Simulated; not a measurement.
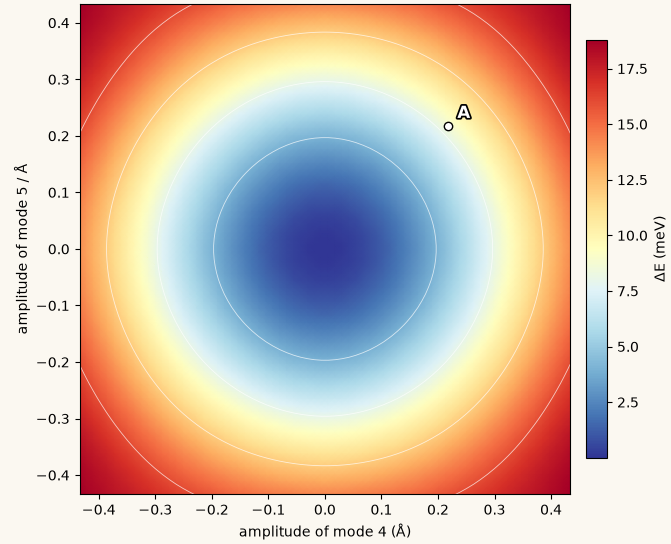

BN (R3m, No. 160; 4 atoms in the cell). The energy is mapped over two normal modes frozen in (zone-centre modes of the 4-atom cell of this scan, which folds in the wave vector (1/2, 1/2, 1/2) of the primitive cell). The first coordinate is: amplitude of mode 4 (35 cm⁻¹), largest displacement; the second: amplitude of mode 5 (35 cm⁻¹), largest displacement. Nothing is relaxed (the cell and all other modes fixed). The grid has 5 × 5 points; 11 points were computed and 14 follow by symmetry. Points are written as (first, second). All energies are given in meV per cell relative to the lowest grid point. These are results of DFT PBEsol, scalar-relativistic, plane waves, PAW, not measurements. Settings: cutoff 520 eV, k-mesh 12×12×10 in the order of the run's cell vectors, gaussian smearing 0.05 eV, no spin polarisation.

In the figure: a smooth colour map with a few white contour lines, the point A. Between grid points the surface is interpolated.

**Is A at rest? If not, where is it pushed?**

A, at (0.217 Å, 0.217 Å), is not a stationary point. The computed force is 32 meV for each Å towards smaller values of the first coordinate and 32 meV for each Å towards smaller values of the second coordinate.

PAW datasets: the set soft_1.

Cost: the run behind this (4 atoms in its input) took 18 min (wall time) on one thread of Arm Neoverse N1. Launch command: `dft run input.yaml --threads 1 --pin off --max-ram 2048MiB --backend cpu --events-out ev --progress --plain --runs-dir out`. The host was shared, so the time is rough. The program was a development build.
